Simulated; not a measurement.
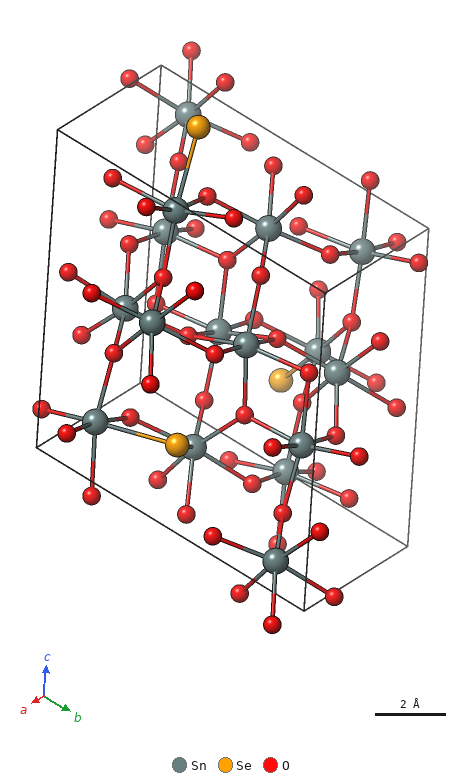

Fig. 1: The structure as given in the input (ball-and-stick view of the cell of the calculation, seen slightly off an axis; bonded neighbours outside the cell are drawn too). An atom can appear more than once, as a periodic image.

# Run report: Sn₁₆SeO₃₁, single-point calculation (part 1 of 2)

The run: single-point calculation of Sn₁₆SeO₃₁ (defect cell, 48 atoms in the cell). Method and program: DFT PBE, scalar-relativistic, plane waves, PAW, spin-polarised.

The structure derives from a Materials Project entry.

## The input
```yaml
crystal:
  lattice:
    - [-4.735146, 5.750912, 5.247114]
    - [4.735146, -5.750912, 5.247114]
    - [4.735146, 5.750912, -5.247114]
  atoms:
    - { symbol: Sn, position: [0.6995968143, 0.0980528698, 0.0702742168] }
    - { symbol: Sn, position: [0.2059837046, 0.6176008903, 0.0804849026] }
    - { symbol: Sn, position: [0.2175331385, 0.1326267657, 0.5882844075] }
    - { symbol: Sn, position: [0.7107860432, 0.626155072, 0.5863294912] }
    - { symbol: Sn, position: [0.538146133, 0.1210036797, 0.4064899977] }
    - { symbol: Sn, position: [0.0774309926, 0.6584784547, 0.4540073789] }
    - { symbol: Sn, position: [0.0404950266, 0.1233061017, 0.9156484277] }
    - { symbol: Sn, position: [0.5398098757, 0.6174161404, 0.9133378151] }
    - { symbol: Sn, position: [0.2941570214, 0.3748254422, 0.4142597806] }
    - { symbol: Sn, position: [0.7978005258, 0.8793477399, 0.4188068057] }
    - { symbol: Sn, position: [0.7829333944, 0.3661813567, 0.8902218281] }
    - { symbol: Sn, position: [0.2853736418, 0.8686909871, 0.9179198228] }
    - { symbol: Sn, position: [0.4554502009, 0.3696243452, 0.0806878217] }
    - { symbol: Sn, position: [0.9616487844, 0.8729163787, 0.0843588967] }
    - { symbol: Sn, position: [0.9597097018, 0.3722298114, 0.5761855217] }
    - { symbol: Sn, position: [0.4723692935, 0.8740014931, 0.5777600994] }
    - { symbol: Se, position: [0.8038054689, 0.4352765046, 0.1921825449] }
    - { symbol: O, position: [0.3349169922, 0.8976463275, 0.1663504205] }
    - { symbol: O, position: [0.3397244024, 0.4054424906, 0.6641991797] }
    - { symbol: O, position: [0.8416590685, 0.9048814525, 0.6683307345] }
    - { symbol: O, position: [0.9108159041, 0.0734745476, 0.0645828054] }
    - { symbol: O, position: [0.4061539468, 0.5720758891, 0.0596462405] }
    - { symbol: O, position: [0.4124111601, 0.0747015423, 0.5585728754] }
    - { symbol: O, position: [0.9207215249, 0.5902735713, 0.5810014969] }
    - { symbol: O, position: [0.7362040111, 0.1616639382, 0.3266803336] }
    - { symbol: O, position: [0.2475108173, 0.675101029, 0.3351612466] }
    - { symbol: O, position: [0.2339861992, 0.1701695731, 0.8307482069] }
    - { symbol: O, position: [0.7367341332, 0.6708895311, 0.8325948206] }
    - { symbol: O, position: [0.5158683588, 0.3452089519, 0.4313062878] }
    - { symbol: O, position: [0.0247880835, 0.85740263, 0.446348712] }
    - { symbol: O, position: [0.0097289783, 0.3411082842, 0.9343383518] }
    - { symbol: O, position: [0.5060878922, 0.8327458004, 0.9350409338] }
    - { symbol: O, position: [0.4753061706, 0.1426981437, 0.0615508922] }
    - { symbol: O, position: [0.9869245317, 0.6501099258, 0.0529845413] }
    - { symbol: O, position: [0.9903953711, 0.1583479958, 0.5655149441] }
    - { symbol: O, position: [0.488382949, 0.6561830897, 0.5760051704] }
    - { symbol: O, position: [0.2607490384, 0.3272299405, 0.1665464909] }
    - { symbol: O, position: [0.7651188326, 0.8164694939, 0.1655299691] }
    - { symbol: O, position: [0.7612996803, 0.3294259571, 0.6553978848] }
    - { symbol: O, position: [0.2888361676, 0.8487383024, 0.6862141436] }
    - { symbol: O, position: [0.0987547676, 0.4296917198, 0.4401096801] }
    - { symbol: O, position: [0.5993368252, 0.9299275863, 0.4344496903] }
    - { symbol: O, position: [0.5689634051, 0.400577962, 0.9082932353] }
    - { symbol: O, position: [0.0889379936, 0.9213907199, 0.9348858628] }
    - { symbol: O, position: [0.1617913677, 0.0960266932, 0.3313468841] }
    - { symbol: O, position: [0.6333310504, 0.6091622063, 0.3411776057] }
    - { symbol: O, position: [0.6634350922, 0.0892988463, 0.8254611702] }
    - { symbol: O, position: [0.158978702, 0.5888768312, 0.8277570972] }
magnetization:
  spin_polarized: true
basis:
  ecutwfc: 420
  fft_grid_basis: typed
kpoints:
  mp_grid: { grid: [2, 2, 2] }
hamiltonian:
  xc: pbe
  pseudopotentials: { kind: paw }
scf:
  occupations: { method: gaussian, width: 0.05 }
  n_extra_bands: 18
output:
  forces: true
  stress: false
  eigenvalues: true
  bader: false
  write_density: false
  volumetric_format: npy
  populations: true
  band_densities:
    - { e_range: [-0.92, -0.31] }
    - { e_range: [0.31, 0.92] }
    - { e_range: [-0.4, -0.29] }
    - { e_range: [-0.8, -0.65] }
  dos:
    e_range: [-30, 8]
    de: 0.02
    method: { smearing: { sigma: 0.03, scheme: gaussian } }
    projected: { site_lists: { O: [O], Se: [Se], Sn: [Sn] } }
checkpoint:
  read: start.run
  write: ck
  compress: false
  write_wavefunctions: false
  write_every: 100000
```

Run on 4 threads of AMD EPYC (Zen 5), 32 GiB of memory available, shared host.

Launch command:
```bash
dft run input.yaml --threads 4 --pin off --max-ram 10240MiB --backend cpu --events-out ev --progress --plain --runs-dir out
```

## The program's output
```
Warning: checkpoint.read: spin seed differs: saved 4df394908da6…, current 083a080d8c0e…; the loaded state replaces the seed-built initial guess (but the starting_ns of a DFT+U solve that opens without the state's occupation matrices), so the run may converge into the producing seed's basin, or, where the symmetry group that follows from this deck's starting moments and starting_ns does not hold the saved magnetisation, lose that magnetisation at its first build. Where atoms have moved since the state was saved, this difference can also decide whether moments are moved with them. A self-consistent run of this deck without the state starts from its starting moments and, under a DFT+U term, its starting_ns
scf.n_extra_bands = 18 over 213 filled bands (N_el = 426.0): the run solves 231 bands
Engine: dft, x86_64-unknown-linux-gnu
Pseudopotentials: kind: paw
Pseudopotential: Sn, paw, valence charge 14, recommended cutoff 420 eV (normal), Sn.paw
Pseudopotential: Se, paw, valence charge 16, recommended cutoff 420 eV (normal), Se.paw
Pseudopotential: O, paw, valence charge 6, recommended cutoff 420 eV (normal), O.paw
Functional definition: PBE
  parameter kappa = 0.804
  parameter beta = 0.06672455060314922
  exchange = pbe_x(kappa = kappa, mu = beta*pi^2/3)
  correlation = pbe_c(beta = beta)
Crystal: 48 atoms, lattice volume = 571.545 Å³
Basis set: ecut = 420 eV, 11169 PW (Γ), exchange–correlation on 128×128×128 points (8 copies of the dense FFT grid, shifted against one another)
Bands: 231, of which v1, the nominal top of the filled ones, is band 213 counted from 1 (212 counted from 0)
Symmetry: 1 space group operations
Space group: P1 (ITA 1), of the structure as read, at distance tolerance 8.3e-5 Å
k-points: 8
Non-local potential: Sn, projectors of the file, l = 0: 2, l = 1: 2, l = 2: 2, l = 3: 2
Non-local potential: Se, projectors of the file, l = 0: 2, l = 1: 2, l = 2: 3, l = 3: 1
Non-local potential: O, projectors of the file, l = 0: 2, l = 1: 2, l = 2: 1
PAW form: soft (Blöchl's): semilocal exchange-correlation on the pseudo side does not see the compensation charge
PAW one-centre angular grid: Sn, 590 points (default); XC on 64 Gauss nodes
PAW one-centre angular grid: Se, 590 points (default); XC on 64 Gauss nodes
PAW one-centre angular grid: O, 110 points (default); XC on 64 Gauss nodes
Initial density: read from a saved state, or passed on in memory by an earlier SCF of this step, an earlier step, the calling program or the single point that the run made first
Stability of the state it starts from, as read at its close in the collinear treatment: not read negative (Ritz values of 1 − χ₀K, real part plus size of imaginary part, from 0.95 to 0.97, by its mixing steps under no symmetry); its run was given moments
Initial wavefunctions: pseudopotential atomic-orbital guess
Functional: x = pbe(κ = 0.804, μ = 0.2195149727645171), c = pbe(β = 0.06672455060314922)
iter 1 solved again at ethr=2.04e-7 eV; its pass at ethr=3.10e-3 eV (dr2=8.68e-4 eV) is discarded
SCF iter   1: F=—  HF=-119441.019361 eV  |F-HF|=—  |Δ(HF+E_count)|=         —  Δρ=1.17e-6 (↑1.17e-6 ↓1.07e-6)  dr2=2.58e-8  dr2_m=9.43e-11  M=0.000 μB ∫|m|=0.000 μB  β_m=0.30  ethr=2.04e-7  ⟨swp⟩=3.4  Hψ=26338  notcnv=0
eigensolver tolerance schedule: the retry pair's looser diagonalisation over-reported the residual by 33648.43 of it (diagonalisation noise at an unbounded share of the residual, at the tolerance the schedule requests for it); recorded, not acted on — ethr = c·dr2/N_el stays at c = 1.0e-1
preconditioner: auto → Resta (q_TF=auto, 2.598 Å⁻¹)  ε∞=4.5  [insulator: Δε(μ)=0.639 eV  Ē_g=16.885 eV  σ=0.050 eV  W_gap=1.00  n_scr=170 (ndim 8)  ℏωp=31.7 eV  f_vac=0.023  D(μ)=0.00/eV (n_scr^D=0)  ε∞_Penn≈4.5]
spin=Collinear: Resta preconditioning applied to the charge; magnetization (m = ρ↑ − ρ↓) channel mixes plain (no charge-response kernel on spin).
SCF iter   2: F=—  HF=-119441.019405 eV  |F-HF|=—  |Δ(HF+E_count)|=   4.49e-5  Δρ=4.98e-7 (↑4.50e-7 ↓4.98e-7)  dr2=4.47e-9  dr2_m=5.56e-11  M=0.000 μB ∫|m|=0.000 μB  β_m=0.28  ethr=6.05e-12  ⟨swp⟩=8.2  Hψ=19144  notcnv=0
SCF iter   3: F=-119441.019405 eV  HF=-119441.019405 eV  |F-HF|=1.69e-9  |Δ(HF+E_count)|=  3.93e-10  Δρ=3.52e-7 (↑3.29e-7 ↓3.52e-7)  dr2=2.41e-9  dr2_m=3.87e-11  M=0.000 μB ∫|m|=0.000 μB  ethr=1.05e-12  ⟨swp⟩=1.0  Hψ=7536  notcnv=0
SCF 1 converged in 3 iterations: F = -119441.019405 eV  dr2 = 2.41e-9
  greatest PAW one-centre occupation: 1.000 electrons in one spin orbital (limit 2), on the Se atom at site 16 (counted from 0), in its partial waves of l = 2
NSCF: frozen V_eff on 8 k-points
SCF converged after 3 iterations
Magnetization: 0.0000 μB (213.0000 up, 213.0000 down)
Absolute magnetization: 0.0000 μB (∫|ρ↑−ρ↓|, with the PAW one-centre terms)
Spin contamination: 0.0000 ħ² per cell (⟨S²⟩ above its minimum at these occupations)
Per-site moments (μB) at R_I (Å): [(-4.220962922545358e-8, 0.8226145938686338), (-1.7261904866597686e-8, 0.8365585187268928), (-8.58464870210649e-9, 0.8391714503372627), (-1.009059172157029e-8, 0.8388457101160501), (-1.1578677211475775e-8, 0.83288331837625), (-4.182528877931877e-8, 0.8159054661451253), (-1.2184796172889972e-8, 0.8360247966407319), (-1.3472011233146621e-8, 0.8308701746055718), (-7.126382052245648e-9, 0.8359345744340084), (-9.650602328694125e-9, 0.8361398083234025), (-3.938183135549556e-8, 0.8098248798787109), (-1.5161619335424724e-8, 0.8333537238784582), (-2.004115390297815e-8, 0.8525713972083826), (-1.1853846536265367e-8, 0.8316073336338092), (-2.096275251946982e-8, 0.8341822869370512), (-1.8122724810033546e-8, 0.82528090295677), (-5.837607931505373e-7, 0.9888923751587518), (-1.3321610233088583e-8, 0.83288331837625), (-6.055614672624674e-9, 0.8372927968314657), (-2.2953424501341113e-8, 0.8360247966407319), (3.4035717764518266e-7, 0.8329225773955133), (4.310057804988323e-9, 0.8365585187268928), (7.1862380908386625e-9, 0.845411018697315), (3.103402755403248e-7, 0.8466726149361964), (3.3728073927499723e-7, 0.8466855895625388), (2.8123140328002215e-7, 0.8447587821659085), (-3.1267486883535606e-9, 0.8409492421307874), (3.1203959008214706e-9, 0.8388457101160501), (-1.0131783527646773e-8, 0.8392145006780198), (3.227548002654134e-7, 0.8426241948876447), (2.480596841827861e-7, 0.8382474610793466), (2.778892184192187e-7, 0.8226145938686338), (3.061018515686564e-7, 0.8357177830903484), (3.240073085062046e-7, 0.8316073336338092), (-5.420279111444783e-9, 0.8341822869370512), (-1.2389815443142e-8, 0.8380522097853775), (-2.3137626154734482e-9, 0.8359345744340084), (2.456557687715597e-9, 0.8385487875020325), (3.096619819135922e-7, 0.8098248798787109), (2.6481898835385267e-7, 0.8159054661451253), (2.5305047224206806e-7, 0.8390438636847605), (2.631179717209145e-9, 0.8361398083234025), (3.9093994888667393e-7, 0.8505370232104805), (2.1243252753697766e-9, 0.8333537238784582), (-1.5304171298369187e-9, 0.8402429974453905), (7.680044058327805e-8, 0.8543096022772064), (5.742752378190274e-7, 0.82528090295677), (-1.813567551802902e-8, 0.8432980829077962)]
Free energy (F): -119441.019405 eV
Harris-Foulkes:  -119441.019405 eV  (|F-HF|=1.69e-9)
Internal energy: -119441.019405 eV  (E = F + TS)
E sigma→0 (E₀):  -119441.019405 eV
Fermi energy:    10.905493 eV
--- Per-component energies (eV) ---
  E_band       = -1060.476838
  E_kinetic    = 8625.660579
  E_local      = -23733.387028  (includes V_loc(G=0)·N_el)
  E_nonlocal   = 430.846760
  E_hartree    = 12500.876918
  E_xc         = -8476.001798
  E_vxc        = -4523.776778  (∫ρ·V_xc dr)
  E_paw        = -73183.598434  (= ΣΔE_a)
  E_vpaw       = -6861.649741  (= ΣTr[D̂ρ^β])
  E_aug_tail   = 0.075687  (compensation charges beyond the density's cutoff)
  E_ewald      = -35605.492089
  E_smearing   = -0.000000  (= −TS)
  E_closure    = 0.000000  (closes the sum)
  Σ components = -119441.019405   (vs F -119441.019405, Δ=0.00e0)
--- Forces (eV/Å), atoms counted from 1 ---
  atom   1  Sn    -0.00052178     0.00068801    -0.00187388
  atom   2  Sn     0.00011047    -0.00054993     0.00008555
  atom   3  Sn    -0.00000700     0.00016367    -0.00076714
  atom   4  Sn    -0.00192325     0.00188105     0.00282758
  atom   5  Sn    -0.00207609     0.00286470     0.00077332
  atom   6  Sn    -0.00003573     0.00362051    -0.00047783
  atom   7  Sn     0.00125094    -0.00023270    -0.00149776
  atom   8  Sn    -0.00169026    -0.00121204     0.00001060
  atom   9  Sn     0.00166177    -0.00103874    -0.00015782
  atom  10  Sn    -0.00180853    -0.00007461     0.00082491
  atom  11  Sn     0.00057585     0.00062171    -0.00082608
  atom  12  Sn     0.00054291    -0.00040097    -0.00186450
  atom  13  Sn    -0.00438392    -0.00023625    -0.00127723
  atom  14  Sn     0.00038090    -0.00343706     0.00281089
  atom  15  Sn     0.00032821    -0.00206598    -0.00094048
  atom  16  Sn     0.00268892     0.00234031    -0.00126361
  atom  17  Se    -0.00042804    -0.00068417    -0.00110954
  atom  18  O     -0.00002263     0.00069298    -0.00099137
  atom  19  O      0.00121030     0.00066045    -0.00076400
  atom  20  O     -0.00157425    -0.00060688     0.00060947
  atom  21  O     -0.00284846     0.00320572     0.00048805
  atom  22  O      0.00089509     0.00054861     0.00017729
  atom  23  O     -0.00081000    -0.00254971     0.00118301
  atom  24  O      0.00135891    -0.00063745    -0.00143357
  atom  25  O      0.00098200    -0.00121803    -0.00131698
  atom  26  O     -0.00097669     0.00027545     0.00264963
  atom  27  O     -0.00017691     0.00158403     0.00138308
  atom  28  O     -0.00041938    -0.00177446    -0.00225252
  atom  29  O     -0.00044777    -0.00047307     0.00068408
  atom  30  O      0.00357662    -0.00132220     0.00340942
  atom  31  O      0.00026446     0.00130028     0.00137430
  atom  32  O     -0.00051998     0.00023597    -0.00200325
  atom  33  O      0.00392797     0.00044804    -0.00175502
  atom  34  O      0.00194391     0.00031622     0.00256300
  atom  35  O     -0.00047952    -0.00001604     0.00028908
  atom  36  O     -0.00168205     0.00137393    -0.00296929
  atom  37  O     -0.00131375     0.00058757     0.00125000
  atom  38  O      0.00167265     0.00144748    -0.00079334
  atom  39  O      0.00071757     0.00050153    -0.00149163
  atom  40  O     -0.00150642    -0.00227635     0.00056437
  atom  41  O     -0.00063919     0.00008894    -0.00004856
  atom  42  O     -0.00064323    -0.00054241     0.00149255
  atom  43  O      0.00670107    -0.00479590     0.00013888
  atom  44  O     -0.00156757    -0.00048997     0.00208446
  atom  45  O      0.00135925     0.00169321    -0.00030784
  atom  46  O     -0.00221613    -0.00021063     0.00045448
  atom  47  O     -0.00195712    -0.00076493    -0.00046654
  atom  48  O      0.00052736     0.00046963     0.00052111
  max |Σ_I F_I| component: 1.47e-6 eV/Å
--- Band table (eV; the first three rows and the last of 16) ---
```

Run time: the run behind this (48 atoms in its input, 3 SCF iterations) took 59 s (wall time) on 4 threads of AMD EPYC 9R45 (Zen 5). The machine was shared, and the program was a development build.
